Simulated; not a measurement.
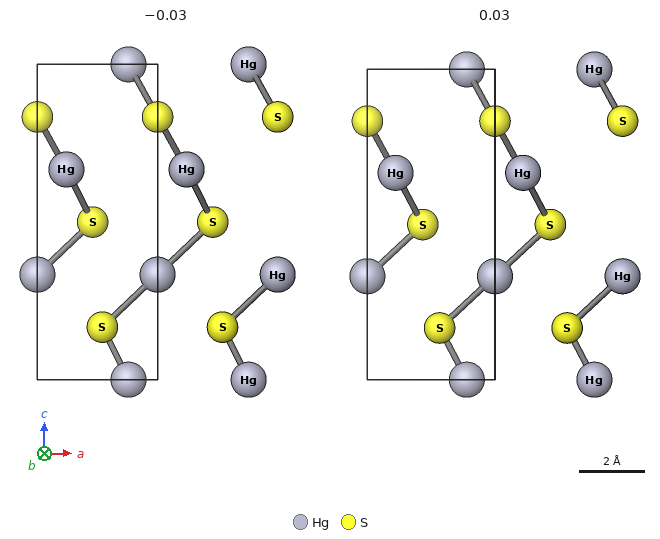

Solid HgS (set up in P3_221), under biaxial strain in the a–b plane (c and atoms relaxed), with energies (extrapolated to zero smearing) counted from the relaxed crystal, which is the row at zero. The picture shows the first and the last member. Style: ball-and-stick. Shown: the cell of the calculation, repeated 2 × 1 × 1 with one cell outlined, along the b axis.

Computed with an electronic-structure code: DFT PBE, scalar-relativistic, plane waves, PAW. (plane-wave cutoff 420 eV; k-point mesh 6 × 6 × 4; occupations gaussian; smearing width 0.02 eV; no spin polarisation; force threshold 0.008 eV/Å)

```csv
strain,energy (meV/atom),a (Å),c (Å),band gap (eV)
−0.03,2.59,4.332,9.846,1.65
−0.02,1.08,4.377,9.816,1.72
−0.01,?,?,?,?
0.0,0.00,4.466,9.760,1.83
0.01,0.26,4.511,9.733,1.88
0.02,0.94,4.555,9.709,1.93
0.03,1.98,4.600,9.689,1.97
```

Question: Estimate the missing row from the others, and compare with the calculation.

Answer: A parabola through three neighbouring rows (−0.03, −0.02, 0.0) gives, with Lagrange weights, (−0.3333)(2.59) + (1.0000)(1.08) + (0.3333)(0.00) = 0.22 meV/atom. The calculation gives 0.25 meV/atom (a = 4.421 Å, c = 9.787 Å). The estimate is 0.03 meV/atom too low. For the gap a parabola through the rows −0.03, −0.02, 0.0 gives 1.78 eV, and the calculation 1.77 eV (semilocal gaps, lower than measured ones as a rule). From the first member to the last: Hg–S 2.381 → 2.367 Å.

The whole series:

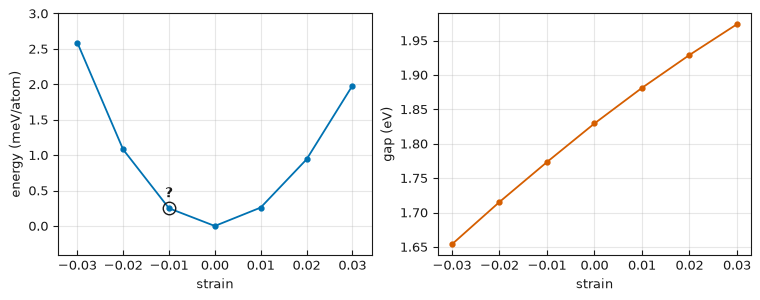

Wall time of the runs with 6 atoms in the input, where recorded: PBE single point, 6.3 s; PBE cell relaxation (6 runs), 35 to 46 s each. They ran on one thread of Intel Xeon 6975P-C (Granite Rapids). Launch command: `dft run input.yaml --threads 1 --pin off --max-ram 2560MiB --backend cpu --events-out ev --progress --plain --runs-dir out`. This isn't a like-for-like benchmark. The hosts were shared, so the times are rough. The program was a development build.
